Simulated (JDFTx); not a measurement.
## Energy of Na along an even scaling of the cell

System: Na (I4/mmm, 1 atom in the cell).
Method: Kohn-Sham DFT of a periodic cell, PBE, PseudoDojo-SR-PBE-0.5-standard, no spin polarisation (JDFTx 1.7.0 (patched build)).

The 7 runs differ only in the geometry, by an even scaling of the cell at fixed fractional positions. The structure derives from a Materials Project entry.

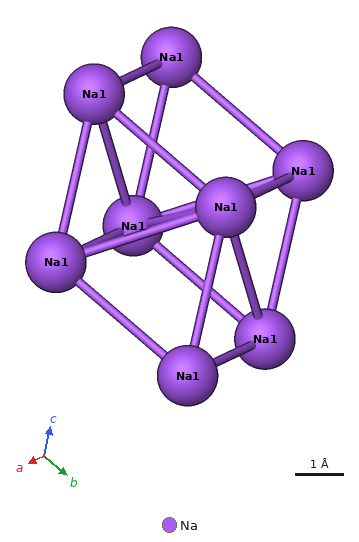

Figure 1. The structure of run 4 (ball-and-stick view of the cell of the calculation, seen slightly off an axis; atoms are numbered from 1 in the order of the input).

## Input of run 4
```
lattice \
   -3.5683529848     3.5683529848     3.5683529848 \
    3.5683529848    -3.5683529848     3.5683529848 \
    4.9837306401     4.9837306401    -4.9837306401
coords-type Lattice
ion Na     0.0000000000     0.0000000000     0.0000000000 1

ion-species pseudo/Na.upf
elec-cutoff 44
elec-ex-corr gga-PBE
kpoint-folding 10 10 10
elec-smearing Fermi 0.0018374661
elec-n-bands 10
electronic-SCF nIterations 100 energyDiffThreshold 1e-09
electronic-minimize nIterations 30 energyDiffThreshold 1e-7
forces-output-coords Cartesian

dump-name run.$VAR
dump End Ecomponents EigStats BandEigs Kpoints Forces Stress ElecDensity Dtot KEdensity
```

Command:
```bash
jdftx -c 1 -i Na.in -o Na.out
```

Lattice vectors (Å) and fractional positions of run 4:
```
  -1.888291    1.888291    2.637277
   1.888291   -1.888291    2.637277
   1.888291    1.888291   -2.637277
Na  0.000000  0.000000  0.000000
```

Run 3 differs from it as follows:
```diff
-   -3.5683529848     3.5683529848     3.5683529848 \
-    3.5683529848    -3.5683529848     3.5683529848 \
-    4.9837306401     4.9837306401    -4.9837306401
+   -3.5444035853     3.5444035853     3.5444035853 \
+    3.5444035853    -3.5444035853     3.5444035853 \
+    4.9502817756     4.9502817756    -4.9502817756
```

## Results, with one run withheld

```tsv
run	volume per atom (Å³)	free energy per atom, from the lowest run given (meV)	pressure (GPa)
1	35.357	2.14	0.42
2	36.110	0.62	0.23
3	36.862	?	?
4	37.614	0.00	−0.10
5	38.367	0.76	−0.23
6	39.119	2.16	−0.36
7	39.871	4.12	−0.48
```

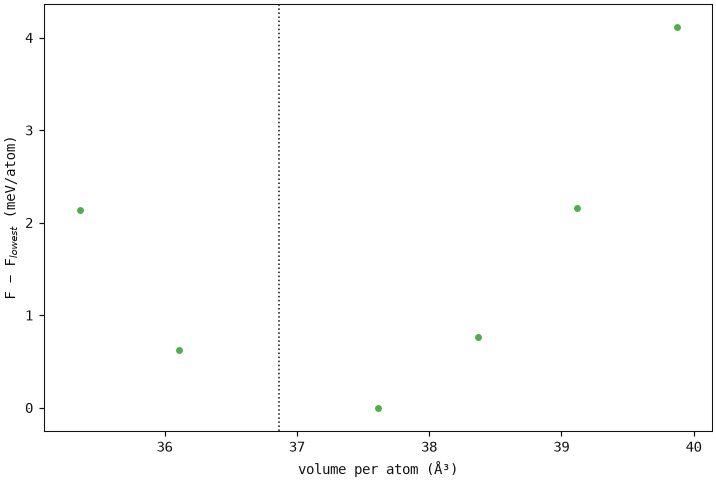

Figure 2. Free energy per atom of the runs given; the dotted line marks run 3.

Estimate the energy of run 3 from the others.

A cubic polynomial in V^(−2/3) (the Birch–Murnaghan form), fitted to the 6 runs given, misses them by under 0.01 meV per atom. With x = V^(−2/3) − 0.08897 Å⁻², it reads F = 0.042072 − 412.72 x + 2.5014e+05 x² − 5.8247e+05 x³ (meV per atom). At run 3 it gives −0.07 meV per atom, and the run itself gives −0.07. The slope of the fit gives a pressure −dF/dV of 0.06 GPa there, and the run prints 0.06 GPa. The fit has its minimum at 37.162 Å³ per atom, where V d²F/dV² gives 7.69 GPa. Cell shape and fractional positions are held, so this is the stiffness under even scaling; the relaxed bulk modulus wasn't computed.

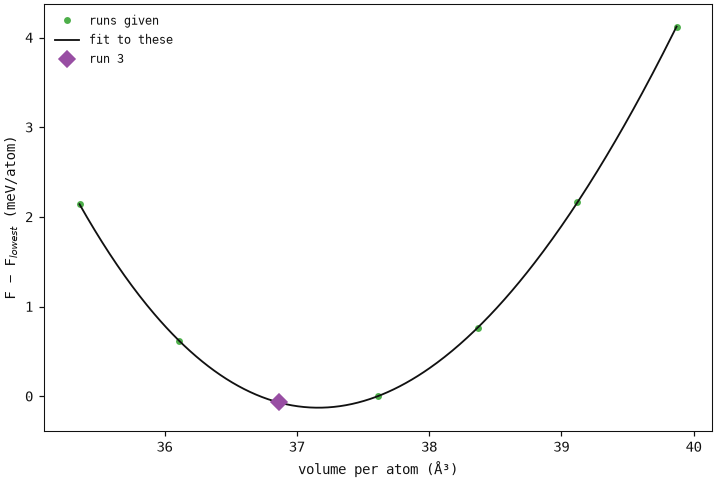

Figure 3. The fit and the withheld run.

## Some lines of the output (run 3)
```
[...]
unit cell volume = 248.758
     Etot =      -45.7139542769656515
        F =      -45.7141526574472721
	HOMO-LUMO gap: +0.001321
	Optical gap  : +0.077759 at state 29 ( [ +0.000000 +0.500000 +0.100000 ] spin 0 )
```

Cost: 7 timed runs behind this (PBE equation of state) took 2.1 to 2.2 min of wall time each (median 2.1 min), on one thread of Arm Neoverse V1. The hosts were shared, so the times are rough.
